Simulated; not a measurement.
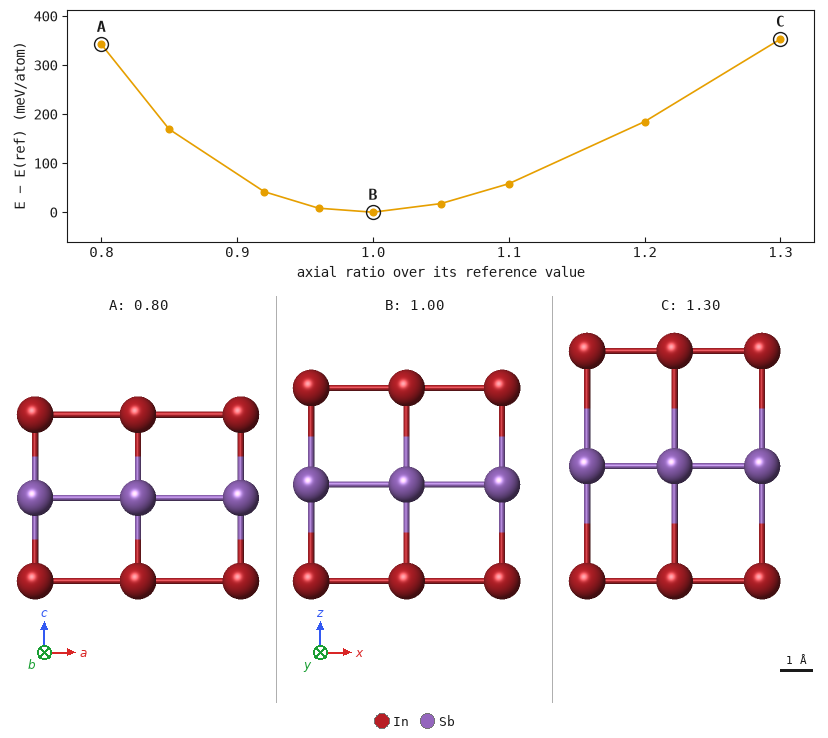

Energy scan for a crystal of InSb (P4/mmm), in which the ratio of the cell's length along z to its lengths across, counted as 1 for the reference, is changed at fixed volume (a c/a path), with the atoms kept at their fractional coordinates. x, y and z are the Cartesian axes of the input. The lettered frames are marked on the plot. Style: ball-and-stick. Shown: the cell of the calculation, repeated 2 × 2 × 1 with one cell outlined, along the b axis.

Theory: DFT r2SCAN, scalar-relativistic, plane waves, PAW. Set-up: plane-wave cutoff 500 eV; k-point mesh 22 × 22 × 12; occupations gaussian; smearing width 0.15 eV; no spin polarisation. Energies (free energies at the smearing named) are counted from the relaxed crystal.

Describe the profile.

Answer. The lowest computed point lies at the relative ratio 1.00 (0 meV/atom). At the ends of the scan the energy is 342 meV/atom (0.80) and 353 meV/atom (1.30). The distortion keeps the space group P4/mmm. At the relative ratio 1.30 the cell of the drawing goes a 3.058 → 2.802 Å, b 3.058 → 2.802 Å, c 6.183 → 7.365 Å.

The computed points:

```
axial ratio over its reference value  E − E(ref) (meV/atom)
                                0.80                    342
                                0.85                    169
                                0.92                     42
                                0.96                      8
                                1.00                      0
                                1.05                     18
                                1.10                     58
                                1.20                    185
                                1.30                    353
```

Run times: 9 of the runs behind this (r2SCAN single point; inputs of 2 atoms) took 30 to 42 s of wall time each (median 34 s), on one thread of Intel Xeon 6975P-C (Granite Rapids). Launch command: `dft run input.yaml --threads 1 --pin off --max-ram 2560MiB --backend cpu --events-out ev --progress --plain --runs-dir out`. The hosts were shared with other jobs. The program was a development build.
